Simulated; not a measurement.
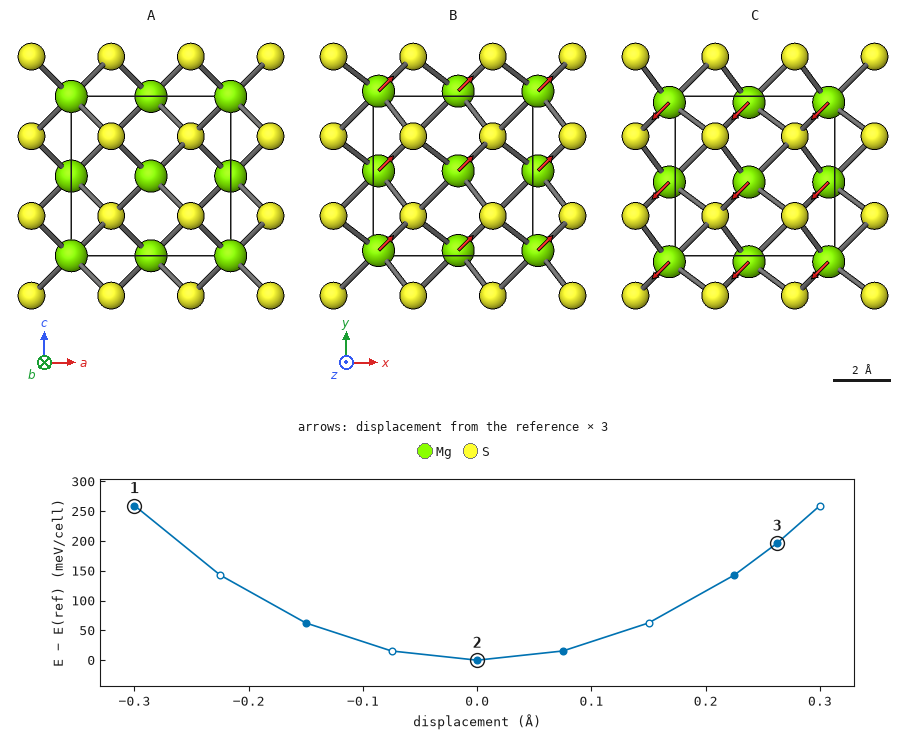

Crystalline MgS (F-43m): the whole Mg sublattice is shifted rigidly, along Cartesian [1 1 0], all else fixed. The frames are shuffled; the numbered points of the plot belong to them. Hollow markers are points alike by symmetry, not computed again. A ball-and-stick model of the conventional cell (4 times the calculation's cell), seen along the b axis. Red arrows: displacements from the reference. Lengths and directions refer to the drawn axes.

Method: DFT PBEsol, scalar-relativistic, plane waves, PAW. Set-up: plane-wave cutoff 420 eV; k-point mesh 8 × 8 × 8; occupations gaussian; smearing width 0.05 eV; no spin polarisation. Energies (free energies at the smearing named) are counted from the cell as listed in its source, which wasn't relaxed.

Q: Which frame belongs to which numbered point?

A: Point 1 is frame C (the displacement −0.30 Å, 259.5 meV/cell); 2 is frame A (the displacement 0.00 Å, 0.0 meV/cell); 3 is frame B (the displacement 0.2625 Å, 196.4 meV/cell). The lowest computed point lies at the displacement 0.00 Å (0.0 meV/cell). At the ends of the scan the energy is 259.5 meV/cell (−0.30 Å) and 259.5 meV/cell (0.30 Å). A fit over the points gives a curvature at zero of about 5.6 eV/Å² per cell. The well is symmetric. At the highest point the shortest interatomic distance is 2.21 Å, against 2.45 Å in the reference. The distortion takes the space group from F-43m to Cm.

Run times: 6 of the runs behind this (PBEsol single point; inputs of 2 atoms) took 1.9 to 9.8 s of wall time each (median 8.1 s), on one thread (processor not recorded). Launch command: `dft run input.yaml --threads 1 --pin off --max-ram 1228MiB --backend cpu --events-out ev --progress --plain --runs-dir out`. The program was a development build.
